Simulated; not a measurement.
# Single-point calculation of SnO (part 2 of 2)

SnO (slab, 20 atoms in the cell); DFT PBE+D3(BJ), scalar-relativistic, plane waves, PAW, no spin polarisation; cutoff 420 eV, 9×9×1 k-mesh, Gaussian smearing of 0.1 eV. The structure derives from an entry of the Crystallography Open Database. It belongs to a series of runs on one base structure; here: (0 0 1) slab cut from the bulk.

Geometry of the input (Å; fractional positions):
```
3.8361  0.0000  0.0000
-0.0000  3.8361  0.0000
0.0000  0.0000  36.3529
Sn 0.9999  0.9999  0.2063
O  0.9998  0.4998  0.2382
O  0.4998  0.9998  0.2382
Sn 0.4999  0.4999  0.2701
Sn 0.0001  0.0001  0.3372
O  0.0002  0.5002  0.3691
O  0.5002  0.0002  0.3691
Sn 0.5001  0.5001  0.4010
Sn 0.9999  0.9999  0.4681
O  0.9998  0.4998  0.5000
O  0.4998  0.9998  0.5000
Sn 0.4999  0.4999  0.5319
Sn 0.0001  0.0001  0.5990
O  0.0002  0.5002  0.6309
O  0.5002  0.0002  0.6309
Sn 0.5001  0.5001  0.6628
Sn 0.9999  0.9999  0.7299
O  0.9998  0.4998  0.7618
O  0.4998  0.9998  0.7618
Sn 0.4999  0.4999  0.7937
```

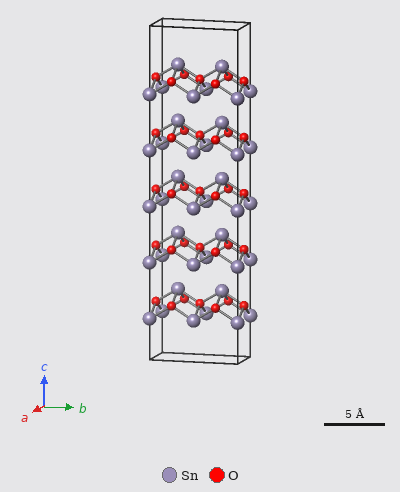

The input geometry (ball-and-stick view of the 1 × 2 repeat of the cell, with the vacuum cut short, seen slightly off an axis). An atom can appear more than once, as a periodic image.

### What the program printed, continued
```
SCF iter   1: F=—  HF=-65921.008094 eV  |F-HF|=—  |Δ(HF+E_count)|=         —  Δρ=1.46e-3  dr2=2.65e-2  ethr=1.77e-3  p=-0.000 e·Å  D=-2.50e-5 V/Å  ΔV_dip=0.00 eV  dr2_dipole=6.92e-8  V_vac-E_F(+/−)=3.75/3.75 eV  ⟨swp⟩=7.0  Hψ=11971  notcnv=0  defer=5
efield: sawtooth ramp at fractional position 0.9800 (placed from the atoms, in the widest stretch of the axis that holds none; the zero of the levels goes with the place), width 0.0400; the density the first Hamiltonian is built on has a dipole p = -0.000 e·Å; the dipole correction subtracts the counter field D = -2.50e-5 V/Å, which shifts the + side's vacuum level by +0.00 eV against the − side's; the planar-averaged density in the ramp window peaks in size at 8.6e-5 e/Å³
preconditioner: auto → Resta (q_TF=auto, 2.316 Å⁻¹)  ε∞=2.6  [insulator: Δε(μ)=0.341 eV  Ē_g=17.868 eV  σ=0.100 eV  W_gap=0.98  n_scr=102 (ndim 8)  ℏωp=22.7 eV  f_vac=0.338  D(μ)=0.08/eV (n_scr^D=0)  ε∞_Penn≈2.6  vacuum switching on, ρ_ref=2.3e-2 e/Å³]
SCF iter   2: F=—  HF=-65921.014539 eV  |F-HF|=—  |Δ(HF+E_count)|=   6.44e-3  Δρ=9.76e-4  dr2=4.62e-3  ethr=1.33e-5  p=-0.000 e·Å  D=-7.25e-5 V/Å  ΔV_dip=0.00 eV  dr2_dipole=3.35e-8  V_vac-E_F(+/−)=3.99/3.99 eV  ⟨swp⟩=2.5  Hψ=5970  notcnv=0  defer=42
SCF iter   3: F=—  HF=-65921.016030 eV  |F-HF|=—  |Δ(HF+E_count)|=   1.49e-3  Δρ=5.13e-4  dr2=1.24e-3  ethr=2.31e-6  p=-0.000 e·Å  D=-4.55e-5 V/Å  ΔV_dip=0.00 eV  dr2_dipole=3.88e-9  V_vac-E_F(+/−)=3.98/3.97 eV  ⟨swp⟩=2.1  Hψ=3861  notcnv=0  defer=42
SCF iter   4: F=—  HF=-65921.017279 eV  |F-HF|=—  |Δ(HF+E_count)|=   1.25e-3  Δρ=2.64e-4  dr2=6.59e-4  ethr=6.21e-7  p=-0.000 e·Å  D=-5.63e-5 V/Å  ΔV_dip=0.00 eV  dr2_dipole=6.66e-10  V_vac-E_F(+/−)=3.99/3.98 eV  ⟨swp⟩=2.8  Hψ=3766  notcnv=0  defer=42
SCF iter   5: F=—  HF=-65921.017468 eV  |F-HF|=—  |Δ(HF+E_count)|=   1.89e-4  Δρ=6.76e-5  dr2=3.05e-5  ethr=3.29e-7  p=-0.000 e·Å  D=-5.55e-5 V/Å  ΔV_dip=0.00 eV  dr2_dipole=2.37e-10  V_vac-E_F(+/−)=4.02/4.02 eV  ⟨swp⟩=2.0  Hψ=3489  notcnv=0  defer=42
SCF iter   6: F=—  HF=-65921.017297 eV  |F-HF|=—  |Δ(HF+E_count)|=   1.71e-4  Δρ=3.04e-5  dr2=5.78e-6  ethr=1.53e-8  p=-0.000 e·Å  D=-5.29e-5 V/Å  ΔV_dip=0.00 eV  dr2_dipole=5.23e-10  V_vac-E_F(+/−)=4.02/4.02 eV  ⟨swp⟩=3.1  Hψ=5318  notcnv=0  defer=54
SCF iter   7: F=—  HF=-65921.017302 eV  |F-HF|=—  |Δ(HF+E_count)|=   4.91e-6  Δρ=1.80e-5  dr2=1.93e-6  ethr=2.89e-9  p=-0.000 e·Å  D=-5.85e-5 V/Å  ΔV_dip=0.00 eV  dr2_dipole=8.60e-10  V_vac-E_F(+/−)=4.02/4.02 eV  ⟨swp⟩=2.2  Hψ=4296  notcnv=0  defer=54
SCF iter   8: F=—  HF=-65921.017303 eV  |F-HF|=—  |Δ(HF+E_count)|=   7.16e-7  Δρ=4.18e-6  dr2=2.32e-7  ethr=9.67e-10  p=-0.000 e·Å  D=-5.47e-5 V/Å  ΔV_dip=0.00 eV  dr2_dipole=3.81e-11  V_vac-E_F(+/−)=4.02/4.02 eV  ⟨swp⟩=2.0  Hψ=3688  notcnv=0  defer=54
SCF iter   9: F=-65921.017303 eV  HF=-65921.017303 eV  |F-HF|=9.23e-9  |Δ(HF+E_count)|=   1.37e-7  Δρ=2.45e-6  dr2=4.32e-8  ethr=5.00e-11  p=-0.000 e·Å  D=-5.54e-5 V/Å  ΔV_dip=0.00 eV  dr2_dipole=7.43e-14  V_vac-E_F(+/−)=4.02/4.02 eV  ⟨swp⟩=19.6  Hψ=25738  notcnv=0
SCF 1 converged in 9 iterations: F = -65921.017303 eV  dr2 = 4.32e-8
  greatest PAW one-centre occupation: 0.993 electrons in one spin orbital (limit 2), on the Sn atom at site 19 (counted from 0), in its partial waves of l = 2
WARN: The output density's exchange-correlation potential varies sharply where the density is thin. Do not read a vacuum level from v_tot or v_xc, or from such a field of the output density. On a cell that repeats whose density bears no net charge and no dipole along the vacuum's axis use v_es (v_loc + v_h of the components); under efield.dipole_correction with no amplitude use v_es + v_field, which holds any external_charges[].barrier, or the levels of the report's work_function block, which leave it out; under a non-zero efield.amplitude the vacuum is tilted and has no level; on a cell that repeats and bears such a dipole with no correction it is tilted too, and efield.dipole_correction with no amplitude gives each side of its ramp a level where efield: is served; in a cell that repeats whose density bears a net charge (total_charge, or a fill off its count) it is curved and has none; of a slab under crystal.periodic whose density bears no net charge use v_es, which has a level on each side, short of where the two are joined; of another it falls or rises all the way out and has none; of a slab beside external_charges read slab_vacuum_level instead, which it has where they leave it neutral. The grid or the basis barely resolves most such structure, and the values can differ between equally converged runs; as a rule a tighter scf.convergence.dr2_threshold does not remove it. Where the density itself ripples (under the LDA too) a higher basis.ecutwfc lessens it. The files hold the spikes' plane waves up to the density's cutoff. Files: v_tot_of_output_density and the like, and their columns of v_z.tsv (output.write_potential); v_xc_of_output_density and the like, and their columns of v_comp_z.tsv (output.write_potential_components). Measured: with its Gaussian average of σ = 0.25 Å subtracted twice, the exchange-correlation potential is over 0.1 eV at 149 of the grid points where the equally averaged density (valence and model cores) is under 1e-3 e/Å³, and 0.198 eV at the most among them, at an averaged density of 7.1e-8 e/Å³. The input density's (outcome.potential() and, of a run that writes arrays, v_tot and v_xc) is over 0.1 eV, so measured, at 4 points of its own thin density, 0.106 eV at the most. See output.write_potential in the manual, Limitations
SCF converged after 9 iterations
Free energy (F): -65921.017303 eV
Harris-Foulkes:  -65921.017303 eV  (|F-HF|=9.23e-9)
Internal energy: -65921.016889 eV  (E = F + TS)
E sigma→0 (E₀):  -65921.017096 eV
Entropy (-TS):   -0.000414 eV (-0.021 meV/atom)
Fermi energy:    5.202904 eV
Dipole field:    D = -0.000055 V/Å  (p = -0.000163 e·Å, saw-weighted, corrected)
Work function:   Φ+ = 4.0244 eV   Φ− = 4.0223 eV
Levels:          The Fermi level and band energies are counted from a zero that moves with the ramp; work functions are not
--- Per-component energies (eV) ---
  E_band       = -1879.913184
  E_kinetic    = 3616.697767
  E_local      = -196763.875850  (includes V_loc(G=0)·N_el)
  E_nonlocal   = 159.949985
  E_hartree    = 98458.216255
  E_xc         = -4564.138227
  E_vxc        = -1901.960280  (∫ρ·V_xc dr)
  E_paw        = -42943.199206  (= ΣΔE_a)
  E_vpaw       = -3907.197359  (= ΣTr[D̂ρ^β])
  E_aug_tail   = 0.023934  (compensation charges beyond the density's cutoff)
  E_efield     = 0.000000  (sawtooth field / dipole correction)
  E_vefield    = 0.000000  (∫n·V_field dr)
  E_ewald      = 76119.583231
  E_disp       = -4.274777  (pairwise vdW)
  E_smearing   = -0.000414  (= −TS)
  E_closure    = 0.000000  (closes the sum)
  Σ components = -65921.017303   (vs F -65921.017303, Δ=0.00e0)
--- Forces (eV/Å), atoms counted from 1 ---
  atom   1  Sn    -0.00100532    -0.00100532    -0.18513026
  atom   2  O      0.00087319     0.00108096     0.01387094
  atom   3  O      0.00108096     0.00087319     0.01387094
  atom   4  Sn    -0.00026578    -0.00026578     0.14223386
  atom   5  Sn     0.00063164     0.00063164     0.01255428
  atom   6  O     -0.00087475    -0.00136003    -0.00041448
  atom   7  O     -0.00136003    -0.00087475    -0.00041448
  atom   8  Sn     0.00024032     0.00024032    -0.00442281
  atom   9  Sn    -0.00063140    -0.00063140     0.00812039
  atom  10  O      0.00087253     0.00135903    -0.00051100
  atom  11  O      0.00135902     0.00087253    -0.00051100
  atom  12  Sn    -0.00023989    -0.00023989    -0.00709859
  atom  13  Sn     0.00063184     0.00063184     0.00545725
  atom  14  O     -0.00087329    -0.00136172    -0.00062157
  atom  15  O     -0.00136171    -0.00087329    -0.00062157
  atom  16  Sn     0.00023987     0.00023987    -0.01151883
  atom  17  Sn    -0.00066347    -0.00066347    -0.14116980
  atom  18  O      0.00056949     0.00136062    -0.01494752
  atom  19  O      0.00136062     0.00056949    -0.01494752
  atom  20  Sn    -0.00058316    -0.00058316     0.18622302
  max |Σ_I F_I| component: 1.24e-6 eV/Å
--- Stress (GPa, compression-positive) ---
        0.094950       0.000149       0.000149
        0.000149       0.094950       0.000149
        0.000149       0.000149       0.265813
  P = ⅓ Tr σ = 0.1519 GPa (1.519 kbar)
--- Band table (eV; the first three rows and the last of 25) ---
  k-point 0: bands = ["-16.8363", "-16.8309", "-16.8232", "-16.8166", "-16.8149", "-16.4553", "-16.4489", "-16.4410", "-16.4384", "-16.4384", "-16.4321", "-16.4321", "-16.4307", "-16.4291", "-16.4209", "-16.4209", "-16.4074", "-16.4074", "-16.4062", "-16.4037", "-16.4011", "-16.4011", "-16.3977", "-16.3909", "-16.3900", "-16.3888", "-16.3849", "-16.3823", "-16.3731", "-16.3654", "-16.3618", "-16.3574", "-16.3526", "-16.3510", "-16.3497", "-16.3497", "-16.3437", "-16.3375", "-16.3350", "-16.3350", "-16.3349", "-16.3330", "-16.3220", "-16.3220", "-16.3110", "-16.3092", "-16.3075", "-16.3075", "-16.3059", "-16.3058", "-14.8976", "-14.8949", "-14.8820", "-14.8675", "-14.8554", "-12.3928", "-12.3912", "-12.3805", "-12.3799", "-12.3793", "-3.9568", "-3.7386", "-3.3879", "-2.9341", "-2.4817", "-1.3220", "-0.9821", "-0.9821", "-0.9627", "-0.9627", "-0.9301", "-0.9301", "-0.8924", "-0.8923", "-0.8621", "-0.8621", "-0.6345", "0.1515", "0.9611", "1.6782", "1.6896", "1.7093", "1.7093", "1.7326", "1.7512", "2.0274", "2.0274", "2.0289", "2.0290", "2.0398", "2.0399", "2.0466", "2.0466", "2.0521", "2.0521", "3.2022", "3.7592", "4.3526", "4.7952", "5.0315", "6.7930", "6.8297", "6.8503", "6.8687", "7.0127", "7.2051", "8.0046", "8.0046", "8.2637", "8.2638", "8.6759", "8.6759", "8.7993", "8.9942", "9.1583", "9.2014", "9.2014", "9.3060", "9.5720", "9.7843"]
  k-point 1: bands = ["-16.8292", "-16.8244", "-16.8175", "-16.8113", "-16.8097", "-16.4558", "-16.4511", "-16.4453", "-16.4407", "-16.4359", "-16.4341", "-16.4320", "-16.4290", "-16.4245", "-16.4242", "-16.4202", "-16.4156", "-16.4136", "-16.4113", "-16.4050", "-16.4022", "-16.3994", "-16.3945", "-16.3933", "-16.3916", "-16.3905", "-16.3870", "-16.3858", "-16.3853", "-16.3738", "-16.3729", "-16.3668", "-16.3628", "-16.3612", "-16.3598", "-16.3544", "-16.3502", "-16.3483", "-16.3434", "-16.3372", "-16.3364", "-16.3335", "-16.3296", "-16.3271", "-16.3225", "-16.3193", "-16.3079", "-16.3062", "-16.2965", "-16.2947", "-14.7985", "-14.7956", "-14.7832", "-14.7688", "-14.7569", "-12.4509", "-12.4493", "-12.4387", "-12.4381", "-12.4377", "-3.8780", "-3.6685", "-3.3349", "-2.9132", "-2.5182", "-1.3769", "-1.0754", "-0.9771", "-0.9416", "-0.9133", "-0.9027", "-0.8993", "-0.8844", "-0.8532", "-0.8170", "-0.7878", "-0.5626", "0.0357", "0.5702", "0.8731", "1.5424", "1.5519", "1.5561", "1.5678", "1.5880", "1.9207", "1.9223", "1.9336", "1.9395", "1.9444", "1.9484", "1.9707", "2.0394", "2.2283", "2.6368", "3.2561", "3.8761", "4.4246", "4.8159", "5.0280", "6.9934", "7.0066", "7.1286", "7.1501", "7.2890", "7.3410", "7.5550", "7.5796", "7.9792", "8.1328", "8.3860", "8.4323", "8.7880", "9.1233", "9.2983", "9.4042", "9.6676", "9.7286", "9.7538", "9.9551"]
  k-point 2: bands = ["-16.8092", "-16.8063", "-16.8021", "-16.7960", "-16.7945", "-16.5160", "-16.5097", "-16.4989", "-16.4869", "-16.4814", "-16.4332", "-16.4318", "-16.4304", "-16.4266", "-16.4240", "-16.4210", "-16.4176", "-16.4160", "-16.4138", "-16.4096", "-16.4070", "-16.4048", "-16.4020", "-16.4019", "-16.4002", "-16.3987", "-16.3963", "-16.3958", "-16.3852", "-16.3835", "-16.3733", "-16.3704", "-16.3640", "-16.3621", "-16.3611", "-16.3552", "-16.3530", "-16.3483", "-16.3387", "-16.3350", "-16.3325", "-16.3293", "-16.3270", "-16.3261", "-16.3248", "-16.3194", "-16.3087", "-16.3070", "-16.2910", "-16.2891", "-14.5330", "-14.5297", "-14.5181", "-14.5041", "-14.4925", "-12.6265", "-12.6249", "-12.6158", "-12.6135", "-12.6111", "-3.6464", "-3.4642", "-3.1830", "-2.8526", "-2.5861", "-1.4951", "-1.2832", "-1.1198", "-1.0047", "-0.8263", "-0.8134", "-0.6709", "-0.6557", "-0.6285", "-0.5964", "-0.5704", "-0.5525", "-0.3389", "-0.2019", "-0.1520", "1.2114", "1.2375", "1.2643", "1.2782", "1.2814", "1.6218", "1.6234", "1.6367", "1.6393", "1.6418", "1.7437", "1.8392", "2.0787", "2.4929", "3.0648", "3.3596", "3.9871", "4.3444", "4.5853", "4.7249", "6.5687", "6.8782", "7.3086", "7.7396", "7.7766", "7.7806", "7.8907", "7.9928", "8.1518", "8.3366", "8.5127", "8.7074", "8.7181", "8.7475", "9.1180", "9.5571", "9.5807", "9.8836", "10.3300", "10.5596"]
  k-point 24: bands = ["-16.7720", "-16.7647", "-16.7632", "-16.7559", "-16.7541", "-16.7454", "-16.7448", "-16.7423", "-16.7360", "-16.7335", "-16.4268", "-16.4256", "-16.4209", "-16.4204", "-16.4178", "-16.4163", "-16.4147", "-16.4116", "-16.3958", "-16.3946", "-16.3868", "-16.3861", "-16.3852", "-16.3844", "-16.3833", "-16.3829", "-16.3812", "-16.3794", "-16.3505", "-16.3495", "-16.3463", "-16.3443", "-16.3358", "-16.3337", "-16.3247", "-16.3234", "-16.3197", "-16.3188", "-16.3181", "-16.3167", "-16.3154", "-16.3140", "-16.3139", "-16.3126", "-16.3034", "-16.3011", "-16.3007", "-16.2979", "-16.2696", "-16.2677", "-13.3323", "-13.3268", "-13.3146", "-13.2999", "-13.2877", "-13.2521", "-13.2470", "-13.2354", "-13.2213", "-13.2097", "-3.7548", "-3.7358", "-3.7069", "-3.6863", "-3.6710", "-3.6602", "-3.6428", "-3.6230", "-3.5859", "-3.5559", "-0.4876", "-0.3745", "-0.2833", "-0.2158", "-0.1903", "-0.0596", "-0.0540", "0.0638", "0.0742", "0.1724", "2.4564", "2.5157", "2.5199", "2.5211", "2.5314", "2.5437", "2.5525", "2.6276", "2.6403", "2.6688", "2.6704", "2.6862", "2.6868", "2.6872", "2.7805", "2.8293", "2.9026", "3.1129", "3.2750", "3.3165", "5.3654", "5.5822", "5.7342", "5.8521", "6.2893", "6.3263", "6.9535", "6.9630", "7.9854", "8.1480", "8.1839", "8.2642", "9.4276", "9.7142", "9.8227", "9.8822", "9.8830", "9.9380", "10.0781", "10.3616"]
```

### Summary

```tsv
quantity	value
outcome	converged
electrons treated	200
free energy	−65921.0173 eV
vacuum level above the Fermi level, top face	4.02 eV
vacuum level above the Fermi level, bottom face	4.02 eV
Fermi energy	5.203 eV
gap on the k-point mesh	0.33 eV
work function (upper face)	4.02 eV
largest force (length of the vector)	0.186 eV/Å
hardware	2 threads of Arm Neoverse V2, 24 GiB of memory available, shared host
wall time	2.5 min (CPU time 5 min)
peak memory	1.7 GiB
```

### Remarks

Warnings of the run: the exchange-correlation potential is rough where the density is thin.
